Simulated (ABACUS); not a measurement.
# A series of single points on ZnSe

System: ZnSe (2 atoms in the cell).
Method: Kohn-Sham DFT of a periodic cell, PBEsol, PseudoDojo NC SR 0.4.1 PBEsol standard, no spin polarisation (ABACUS 3.10.1).

The 7 runs differ only in the geometry, by an even scaling of the cell at fixed fractional positions. The structure derives from an entry of the Crystallography Open Database.

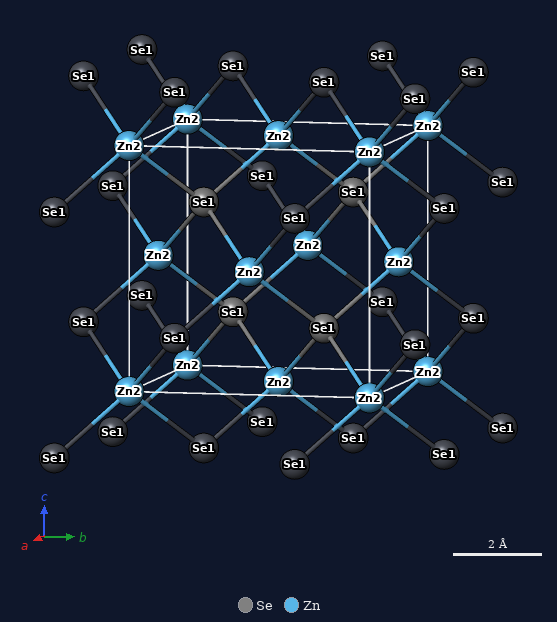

Figure 1. The structure of run 4 (ball-and-stick view of the cell 4 times as large as that of the calculation, set on its symmetry axes, seen slightly off an axis; neighbours outside the cell are drawn fainter; atoms are numbered from 1 in the order of the input). An atom can appear more than once, as a periodic image.

**Input file of run 4**
```
INPUT_PARAMETERS
suffix              ZnSe
calculation         scf
basis_type          pw
pseudo_dir          ./
symmetry            1
dft_functional      pbesol
ecutwfc             87
pseudo_rcut         7
nspin               1
nbands              22
ks_solver           dav
smearing_method     fd
smearing_sigma      0.00367493
scf_thr             1e-08
scf_nmax            100
mixing_type         broyden
mixing_beta         0.7
cal_force           1
cal_stress          1
kpar                4
```

**File STRU of run 4**
```
ATOMIC_SPECIES
Se 78.9710 Se.upf
Zn 65.3800 Zn.upf

LATTICE_CONSTANT
1.8897261246

LATTICE_VECTORS
0.0000000000 2.8338000000 2.8338000000
2.8338000000 0.0000000000 2.8338000000
2.8338000000 2.8338000000 0.0000000000

ATOMIC_POSITIONS
Direct

Se
0.0
1
0.7500000000 0.7500000000 0.7500000000 1 1 1

Zn
0.0
1
0.0000000000 0.0000000000 0.0000000000 1 1 1
```

**File KPT of run 4**
```
K_POINTS
0
Gamma
8 8 8 0 0 0
```

Command:
```bash
OMP_NUM_THREADS=1 mpirun -np 4 abacus > log
```

Lattice vectors (Å) and fractional positions of run 4:
```
   0.000000    2.833800    2.833800
   2.833800    0.000000    2.833800
   2.833800    2.833800    0.000000
Se  0.750000  0.750000  0.750000
Zn  0.000000  0.000000  0.000000
```

Run 6 differs from it as follows:
```diff
-0.0000000000 2.8338000000 2.8338000000
-2.8338000000 0.0000000000 2.8338000000
-2.8338000000 2.8338000000 0.0000000000
+0.0000000000 2.8710911185 2.8710911185
+2.8710911185 0.0000000000 2.8710911185
+2.8710911185 2.8710911185 0.0000000000
```

**Results, with one run withheld**

| run | volume per atom (Å³) | free energy per atom, from the lowest run given (meV) | pressure (GPa) | gap on the mesh (eV) |
| --- | --- | --- | --- | --- |
| 1 | 21.391 | 8.74 | 3.09 | 1.42 |
| 2 | 21.846 | 2.24 | 1.50 | 1.33 |
| 3 | 22.301 | 0.00 | 0.08 | 1.25 |
| 4 | 22.757 | 1.57 | −1.19 | 1.17 |
| 5 | 23.212 | 6.54 | −2.32 | 1.09 |
| 6 | 23.667 | ? | ? | ? |
| 7 | 24.122 | 25.25 | −4.23 | 0.95 |

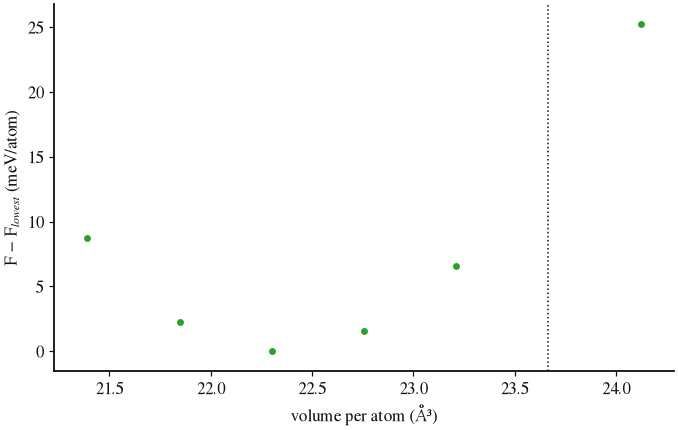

Figure 2. Free energy per atom of the runs given; the dotted line marks run 6.

What should run 6 give?

A cubic polynomial in V^(−2/3) (the Birch–Murnaghan form), fitted to the 6 runs given, misses them by under 0.01 meV per atom. With x = V^(−2/3) − 0.12519 Å⁻², it reads F = 0.51715 − 1161.1 x + 6.3866e+05 x² + 1.4265e+06 x³ (meV per atom). At run 6 it gives 14.54 meV per atom, and the run itself gives 14.54. The slope of the fit gives a pressure −dF/dV of −3.31 GPa there, and the run prints −3.33 GPa. The fit has its minimum at 22.333 Å³ per atom, where V d²F/dV² gives 65.2 GPa: the bulk modulus at this level, since symmetry fixes the shape and the positions. The gap on the mesh goes, without turning, from 1.42 eV in run 1 to 0.95 eV in run 7; run 6 has 1.02 eV. These are gaps of this functional on this mesh, which can miss the band edges; they aren't the measured gap.

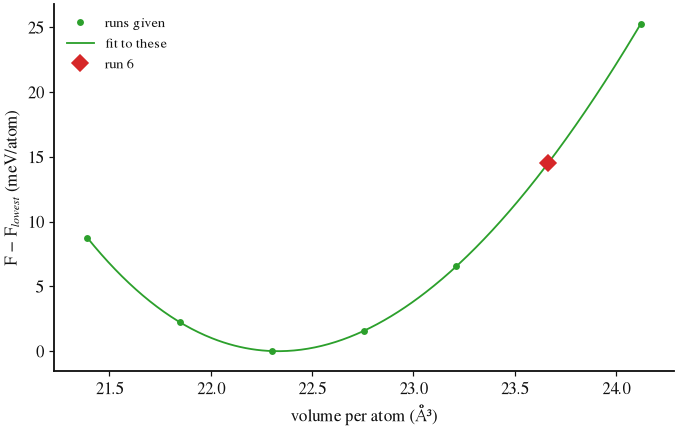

Figure 3. The fit and the withheld run.

**Some lines of the output (run 6)**
```
[...]
                          Volume (Bohr^3) = 319.424
                             Volume (A^3) = 47.3337
 E_Fermi        0.5912677745         8.0446107767
 E_Fermi        0.6027914080         8.2013978538
 E_Fermi        0.6027940776         8.2014341758
 E_Fermi        0.6026684958         8.1997255482
 E_Fermi        0.6033547684         8.2090627662
 E_Fermi        0.6035071839         8.2111364856
 E_KS(sigma->0) -660.1487970403      -8981.7851675931
 E_Fermi        0.6035128379         8.2112134120
 final etot is -8981.7851678 eV
 EFERMI = 8.211213412 eV
 TOTAL-PRESSURE: -33.280400 KBAR
 !FINAL_ETOT_IS -8981.7851677677244879 eV
```

Run times: 7 timed runs behind this (PBEsol equation of state; inputs of 2 atoms) took 15 to 22 s of wall time each (median 19 s), on 4 MPI ranks of AMD EPYC 7R43 (Zen 3). The hosts were shared with other jobs.
